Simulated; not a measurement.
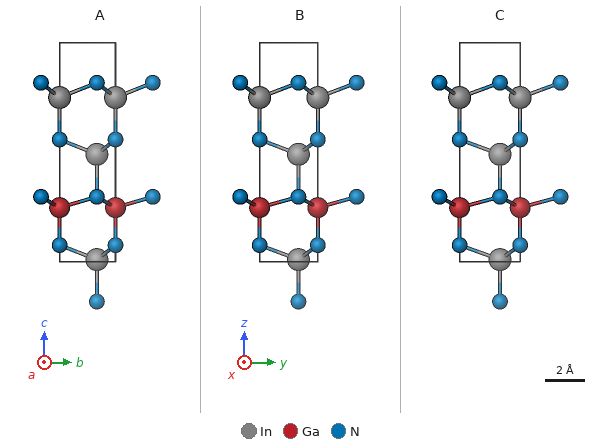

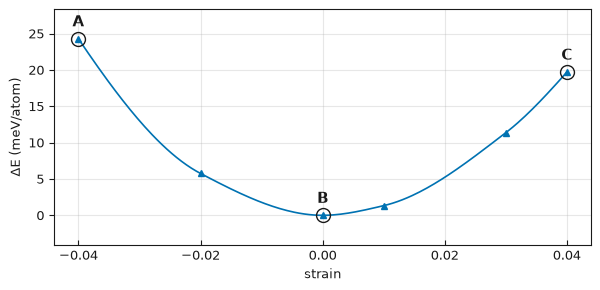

Crystalline In3GaN4 (P3m1): the cell is strained along y alone, with the atoms kept at their fractional coordinates. x, y and z are the Cartesian axes of the input. The lettered frames are marked on the plot. The picture is a ball-and-stick view of the cell of the calculation, repeated 1 × 1 × 1 with one cell outlined, seen along the a axis.

These are results of DFT r2SCAN, scalar-relativistic, plane waves, PAW, not measurements. Set-up: plane-wave cutoff 500 eV; k-point mesh 12 × 12 × 4; occupations gaussian; smearing width 0.03 eV; no spin polarisation. Energies (free energies at the smearing named) are counted from the relaxed crystal.

Question: What does the scan show?

Answer: The lowest computed point lies at the strain 0.00 (0.0 meV/atom). At the ends of the scan the energy is 24.3 meV/atom (−0.04) and 19.7 meV/atom (0.04). The curvature at zero strain, (1/V) d²E/dε², is about 300 GPa; it is C₂₂ with clamped ions. The distortion takes the space group from P3m1 to Cm. At the strain −0.04 the cell of the drawing goes b 3.455 → 3.352 Å, γ 120.0° → 121.0°.

The computed points:

```tsv
strain	ΔE (meV/atom)
−0.040	24.3
−0.020	5.8
0.000	0.0
0.010	1.3
0.030	11.4
0.040	19.7
```

Time and hardware: 6 of the runs behind this (r2SCAN single point; inputs of 8 atoms) took 88 s to 2.2 min of wall time each (median 1.7 min), on 2 threads of Arm Neoverse V1 or Intel Xeon at 2.5 GHz (Skylake/Cascade Lake). Launch command: `dft run input.yaml --threads 2 --pin off --max-ram 5120MiB --backend cpu --events-out ev --progress --plain --runs-dir out`. The hosts were shared, and the program was a development build.
